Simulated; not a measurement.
System: BaH₂, space group P6_3/mmc (No. 194).

Input of the run:
```
crystal:
  lattice:
    - [4.3475423709, 0.0, 0.0]
    - [-2.1737711854, 3.7650821372, 0.0]
    - [0.0, 0.0, 5.6801294847]
  atoms:
    - { symbol: Ba, position: [0.6666666667, 0.3333333333, 0.75] }
    - { symbol: Ba, position: [0.3333333333, 0.6666666667, 0.25] }
    - { symbol: H, position: [0.3333333333, 0.6666666667, 0.75] }
    - { symbol: H, position: [0.6666666667, 0.3333333333, 0.25] }
    - { symbol: H, position: [0.0, 0.0, 0.5] }
    - { symbol: H, position: [0.0, 0.0, 0.0] }
basis:
  ecutwfc: 420
kpoints:
  mp_grid: { grid: [6, 6, 6] }
hamiltonian:
  xc: lda
scf:
  occupations: { method: fixed }
output:
  eigenvalues: true
phonons:
  method: dfpt
  dielectric: true
  rigid_motions: translations
  raman: true
  eigenvectors: true
```

Launched with:
```bash
dft run input.yaml --threads 2 --pin off --max-ram 6144MiB --backend cpu --events-out ev --progress --plain --runs-dir out
```

How it was computed, with an electronic-structure code: static Raman activity and infrared intensity of zone-centre phonons of an insulator with atoms at rest in the given cell, summed over the level, zero field, imaginary frequencies are negative; plane waves with PAW datasets. Level: LDA, no spin polarisation.

wave cutoff 420 eV; k mesh 6×6×6; occupations fixed; pressure 0 GPa.

Predict the infrared and Raman spectrum of the zone-centre phonons.

The strongest infrared line is at 504.5 cm⁻¹, followed by 345.2 (37 % of it), 976.5 (28 % of it) and 595.4 (13 % of it). The strongest Raman line is at 976.5 cm⁻¹, and no other reaches 6 % of it. No mode is active in both spectra, the mutual exclusion of a crystal with an inversion centre.

| frequency (cm⁻¹) | degeneracy | infrared ((D/Å)²/amu) | Raman (Å⁴/amu) |
| --- | --- | --- | --- |
| 81.4 | 2 | 0 | 0.73 |
| 111.4 | 1 | 0 | 0 |
| 345.2 | 1 | 75.8 | 0 |
| 461.9 | 1 | 0 | 0 |
| 504.5 | 2 | 205 | 0 |
| 516.5 | 2 | 0 | 0 |
| 595.4 | 1 | 26.1 | 0 |
| 754.8 | 1 | 0 | 0 |
| 976.5 | 2 | 58.5 | 0 |
| 976.5 | 2 | 0 | 291 |

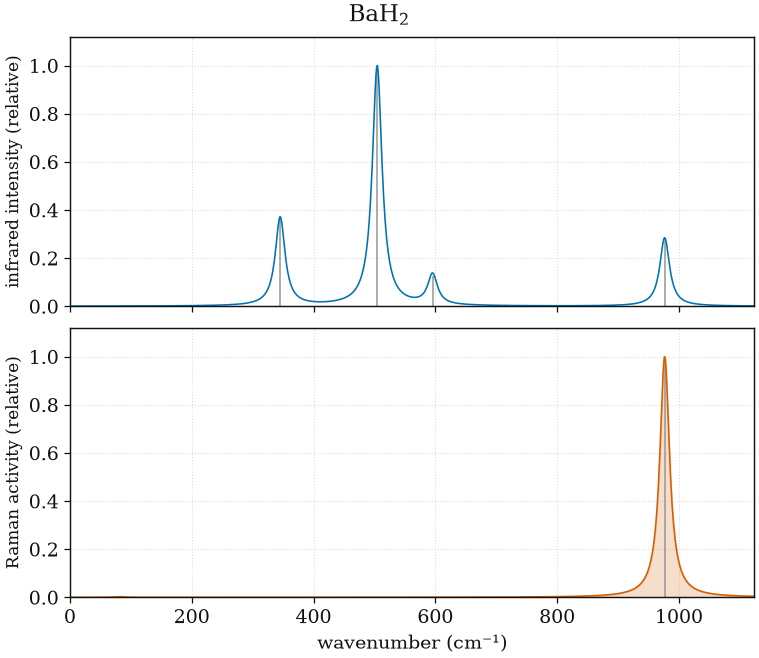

Lines are broadened by Lorentzians of 19 cm⁻¹ full width; each panel is scaled to its strongest line. These are zero-field (TO) frequencies; inactive modes don't show.

Limits of the calculation: response not fully shown to be converged on the k mesh.

Timing: the LDA phonon run behind this took 17 min of wall time on 2 threads of Intel Xeon at 2.5 GHz (Skylake/Cascade Lake), with a peak memory of 1.9 GiB. The host was shared, and the program was a development build.
